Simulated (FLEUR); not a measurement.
# A series of single points on GaP

System: GaP (4 atoms in the cell).
Method: Kohn-Sham DFT of a periodic cell, PBEsol, all-electron, no spin polarisation (FLEUR MaX-R8.1 (later development tree)).

The 7 runs differ only in the geometry, by an even scaling of the cell at fixed fractional positions. The structure derives from a Materials Project entry.

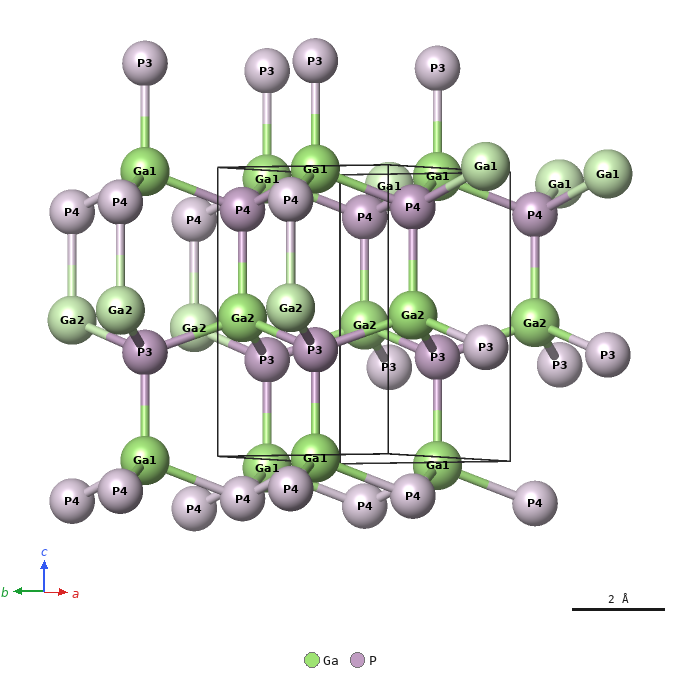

Figure 1. The structure of run 4 (ball-and-stick view of the cell of the calculation, repeated 2 × 2 × 1, seen at an oblique angle; neighbours outside the cell are drawn fainter; atoms are numbered from 1 in the order of the input). An atom can appear more than once, as a periodic image.

### Input of run 4
```
<?xml version="1.0" encoding="UTF-8" standalone="no"?>
<fleurInput fleurInputVersion="0.39">
   <comment>
      GaP                                                                                                 
   </comment>
   <calculationSetup>
      <cutoffs Kmax="5.21" Gmax="16.2" GmaxXC="16.2" numbands="0"/>
      <scfLoop itmax="60" minDistance="0.00001" maxIterBroyd="15" imix="Anderson" alpha="0.05" precondParam="0.0" spinf="2.0" sdNocoIR="T"/>
      <coreElectrons ctail="T" frcor="F" kcrel="0" coretail_lmax="0"/>
      <xcFunctional name="PBEs" relativisticCorrections="F"/>
      <magnetism jspins="1"/>
      <soc l_soc="F" theta="0.0" phi="0.0" spav="F"/>
      <expertModes spex="0" secvar="F"/>
      <geometryOptimization l_f="F" forcealpha="1.0" forcemix="BFGS" epsdisp="0.00001" epsforce="0.00001"/>
      <ldaU l_linMix="F" mixParam="0.05" spinf="1.0"/>
   </calculationSetup>
   <cell>
      <bzIntegration valenceElectrons="64.0" mode="hist" fermiSmearingEnergy="0.00183747">
         <kPointListSelection listName="default-1"/>
         <!-- k-points included here -->
         <xi:include xmlns:xi="http://www.w3.org/2001/XInclude" href="kpts.xml"> </xi:include>
      </bzIntegration>
      <!-- symmetry operations included here -->
      <xi:include xmlns:xi="http://www.w3.org/2001/XInclude" href="sym.xml"> </xi:include>
      <bulkLattice scale="1.0">
         <bravaisMatrix>
            <row-1>    7.2597965395977928     0.0000000000000000     0.0000000000000000</row-1>
            <row-2>   -3.6298982697988964     6.2871682296698230     0.0000000000000000</row-2>
            <row-3>    0.0000000000000000     0.0000000000000000    11.9675084252153958</row-3>
         </bravaisMatrix>
      </bulkLattice>
   </cell>
   <atomSpecies>
      <species name="Gallium (Ga)" element="Ga" atomicNumber="31">
         <mtSphere radius="2.13" gridPoints="725" logIncrement="0.017"/>
         <atomicCutoffs lmax="9" lnonsphr="9"/>
         <electronConfig flipSpins="F">
            <coreConfig>(1s1/2) (2s1/2) (2p1/2) (2p3/2)</coreConfig>
            <valenceConfig>(3s1/2) (3p1/2) (3p3/2) (4s1/2) (3d3/2) (3d5/2) (4p1/2) (4p3/2)</valenceConfig>
            <stateOccupation state="(4p1/2)" spinUp="0.166667" spinDown="0.166667"/>
            <stateOccupation state="(4p3/2)" spinUp="0.333333" spinDown="0.333333"/>
         </electronConfig>
         <energyParameters s="4" p="4" d="3" f="4"/>
         <lo type="SCLO" l="0" n="3" eDeriv="0"/>
         <lo type="SCLO" l="1" n="3" eDeriv="0"/>
         <lo type="SCLO" l="1" n="3" eDeriv="1"/>
         <lo type="HELO" l="2" n="4" eDeriv="0"/>
         <lo type="HELO" l="2" n="4" eDeriv="1"/>
         <lo type="SCLO" l="3" n="4" eDeriv="2"/>
      </species>
      <species name="Phosphorous (P)" element="P" atomicNumber="15">
         <mtSphere radius="1.88" gridPoints="639" logIncrement="0.018"/>
         <atomicCutoffs lmax="8" lnonsphr="8"/>
         <electronConfig flipSpins="F">
            <coreConfig>(1s1/2) (2s1/2)</coreConfig>
            <valenceConfig>(2p1/2) (2p3/2) (3s1/2) (3p1/2) (3p3/2)</valenceConfig>
            <stateOccupation state="(3p1/2)" spinUp="0.500000" spinDown="0.500000"/>
            <stateOccupation state="(3p3/2)" spinUp="1.000000" spinDown="1.000000"/>
         </electronConfig>
         <energyParameters s="3" p="3" d="3" f="4"/>
         <lo type="SCLO" l="1" n="2" eDeriv="0"/>
         <lo type="SCLO" l="0" n="3" eDeriv="2"/>
         <lo type="SCLO" l="2" n="3" eDeriv="2"/>
         <lo type="SCLO" l="3" n="4" eDeriv="2"/>
      </species>
   </atomSpecies>
   <atomGroups>
      <atomGroup species="Gallium (Ga)">
         <relPos label="                   1">1.000/3.000 -1.000/3.000 .0000544900</relPos>
         <relPos label="                   2">-1.000/3.000 1.000/3.000 -.4999455100</relPos>
         <force calculate="T" relaxXYZ="TTT"/>
      </atomGroup>
      <atomGroup species="Phosphorous (P)">
         <relPos label="                   3">1.000/3.000 -1.000/3.000 .3739455100</relPos>
         <relPos label="                   4">-1.000/3.000 1.000/3.000 -.1260544900</relPos>
         <force calculate="T" relaxXYZ="TTT"/>
      </atomGroup>
   </atomGroups>
   <output dos="F" band="F" slice="F">
      <checks vchk="F" cdinf="F"/>
      <bandDOS minEnergy="-.5*Htr" maxEnergy="0.5*Htr" sigma="0.015" storeEVData="T"/>
      <vacuumDOS vacdos="F" integ="F" star="F" nstars="0" locx1="0.0" locy1="0.0" locx2="0.0" locy2="0.0" nstm="0" tworkf="0.0"/>
      <unfoldingBand unfoldBand="F" supercellX="1" supercellY="1" supercellZ="1"/>
      <plotting iplot="0" polar="F">
         <plot TwoD="T" vec1="  1.0  0.0  0.0" vec2="  0.0  1.0  0.0" vec3="  0.0  0.0  1.0" zero="  0.0  0.0  0.0" file="plot"/>
      </plotting>
      <chargeDensitySlicing numkpt="0" minEigenval="0.0" maxEigenval="0.0" nnne="0" pallst="F"/>
      <specialOutput eonly="F"/>
      <moessbauerParams electricFieldGradient="T" isomerShift="T" coreHyperfine="T" valenceHyperfine="T"/>
      <magneticCircularDichroism mcd="F" energyLo="-10.0" energyUp="0.0"/>
   </output>
  <!-- We include the file relax.xml here to enable relaxations (see documentation) -->
  <xi:include xmlns:xi="http://www.w3.org/2001/XInclude" href="relax.xml"> <xi:fallback/> </xi:include>
</fleurInput>
```

Command:
```bash
inpgen -f crystal.txt -profile fastHighL; mpirun -n 4 fleur_MPI -pe_per_kpt 1
```

Run 6 has the same physical settings and fractional positions; its lattice vectors (Å) are:
```
   3.892274    0.000000    0.000000
  -1.946137    3.370808    0.000000
   0.000000    0.000000    6.416270
```

### Results, with one run withheld

| run | volume per atom (Å³) | free energy per atom, from the lowest run given (meV) | gap on the mesh (eV) |
| --- | --- | --- | --- |
| 1 | 19.022 | 16.48 | 1.32 |
| 2 | 19.427 | 5.99 | 1.35 |
| 3 | 19.831 | 0.68 | 1.33 |
| 4 | 20.236 | 0.00 | 1.28 |
| 5 | 20.641 | 3.48 | 1.23 |
| 6 | 21.046 | ? | ? |
| 7 | 21.450 | 21.21 | 1.13 |

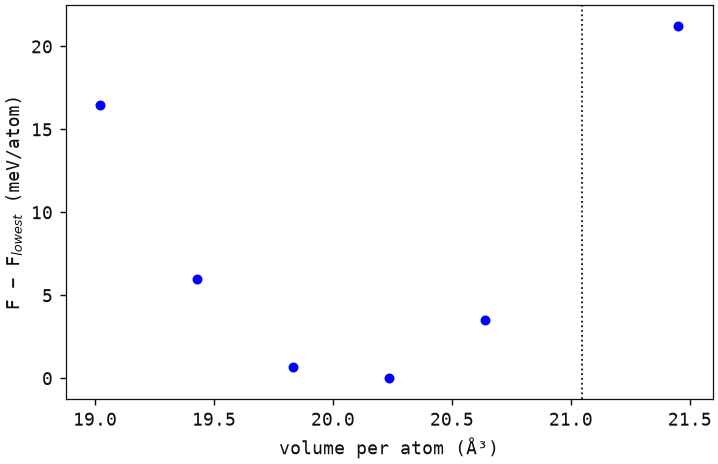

Figure 2. Free energy per atom of the runs given; the dotted line marks run 6.

Estimate the energy of run 6 from the others.

A cubic polynomial in V^(−2/3) (the Birch–Murnaghan form), fitted to the 6 runs given, misses them by under 0.01 meV per atom. With x = V^(−2/3) − 0.13538 Å⁻², it reads F = −0.25273 + 114.43 x + 6.5358e+05 x² + 1.0462e+06 x³ (meV per atom). At run 6 it gives 10.69 meV per atom, and the run itself gives 10.68. The fit has its minimum at 20.095 Å³ per atom, where V d²F/dV² gives 84.7 GPa. Cell shape and fractional positions are held, so this is the stiffness under even scaling; the relaxed bulk modulus wasn't computed. The gap on the mesh lies between 1.13 eV (run 7) and 1.35 eV (run 2); run 6 has 1.18 eV. These are gaps of this functional on this mesh, which can miss the band edges; they aren't the measured gap.

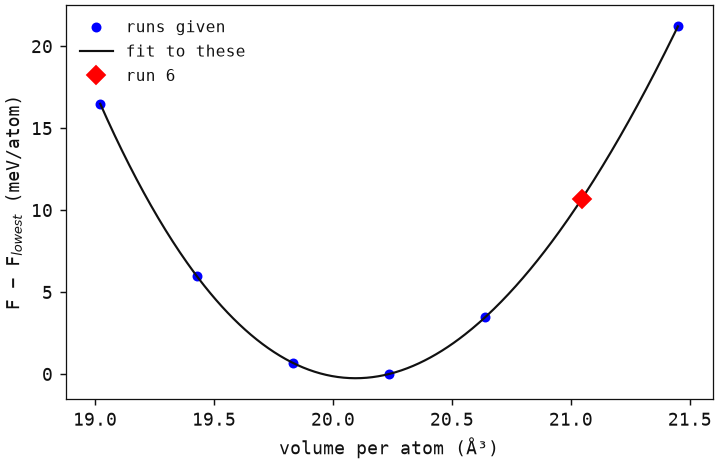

Figure 3. The fit and the withheld run.

### Output (run 6)
```
Welcome to FLEUR        (www.flapw.de)
      MaX-Release 8.1          (www.max-centre.eu)

 ========== k-point set info ==========
 Selected k-point list: default-1
 k-point list type: mesh
 8 x 8 x 4
 Number of k points: 30

 ------------Calculation Setup---------------------------
 Number of MPI-tasks      :            4
 Number of PE/node        :            4
 Number of OMP-threads    :            1
 Using exactly            1  PE per kpt
 k-points in parallel     :            4
 pe's per k-point         :            1
 No of k-point loops      :            7
 Info/Warning             : your k-point parallelism is not fully load-balanced
 Using exactly            1  PE per kpt
 Using exactly            1  PE per kpt
 Using exactly            1  PE per kpt
 Eigenvalue solver        :       lapack
 Number of basis functions:         1540
 Approximate size of matrices (H+S) per k-point:         0.071 GB
 --------------------------------------------------------

 Iteration:     1   Distance:       7.65199864 me/bohr^3

 Iteration:     2   Distance:       6.98370665 me/bohr^3

 Iteration:     3   Distance:       3.86429878 me/bohr^3

 Iteration:     4   Distance:       1.21671365 me/bohr^3

 Iteration:     5   Distance:       0.98694884 me/bohr^3

 Iteration:     6   Distance:       0.23290882 me/bohr^3

 Iteration:     7   Distance:       0.10130081 me/bohr^3

 Iteration:     8   Distance:       0.02890867 me/bohr^3

 Iteration:     9   Distance:       0.00580639 me/bohr^3

 Iteration:    10   Distance:       0.00318019 me/bohr^3

 Iteration:    11   Distance:       0.00107310 me/bohr^3

 Iteration:    12   Distance:       0.00038172 me/bohr^3

 Iteration:    13   Distance:       0.00012955 me/bohr^3

 Iteration:    14   Distance:       0.00003585 me/bohr^3

 Iteration:    15   Distance:       0.00002743 me/bohr^3

 Iteration:    16   Distance:       0.00002428 me/bohr^3

 Iteration:    17   Distance:       0.00000969 me/bohr^3

 ********************************************************************
 Run finished successfully
 Stop message:
   all done
 ********************************************************************
```

Wall time of the runs with 4 atoms in the input: PBEsol equation of state (6 runs), 2.7 to 3.4 min each; PBEsol single point, 3.2 min. They ran on 4 MPI ranks of Intel Xeon 6975P-C (Granite Rapids). The times give a sense of scale, and aren't a controlled comparison. The hosts were shared with other jobs.
